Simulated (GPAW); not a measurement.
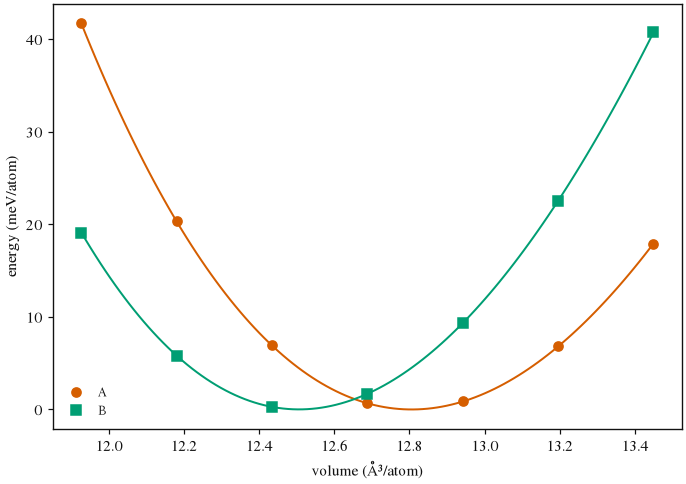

The figure compares two calculations of the energy against volume, each curve from its own zero. The first is for KTaO₃, space group Pm-3m (No. 221).

The cell holds 5 atoms.

Method: PAW DFT in plane waves, on a grid or in atomic orbitals, no spin polarisation; energies at scaled volumes of the given cell, shape and fractions fixed, counted from the fit's minimum, third-order Birch-Murnaghan fit (GPAW 26.7.0). Level: PBEsol with D3(BJ).

k mesh 6×6×6; occupations Fermi–Dirac; smearing width 0.05 eV; potentials PAW data sets made by gpaw setup for the functional; wave cutoff 800 eV; program settings basis pw.

In the second, the level changes from PBEsol with D3(BJ) to BLYP with D3(BJ).

Which of A and B is the second calculation, and what did the change do?

A. The equilibrium volume rises from 12.51 to 12.81 Å³/atom (+2.4 %) and the bulk modulus falls from 209 to 194 GPa (−7.2 %).

V0 and the bulk modulus come from third-order Birch–Murnaghan fits.

Wall-clock times with 5 atoms in the input: BLYP+D3(BJ) equation of state, 2.3 min on one thread of Intel Xeon 6975P-C (Granite Rapids); PBEsol+D3(BJ) equation of state, 5.3 min on one thread of Arm Neoverse V1. This isn't a like-for-like benchmark. The hosts were shared with other jobs, which can slow a run.
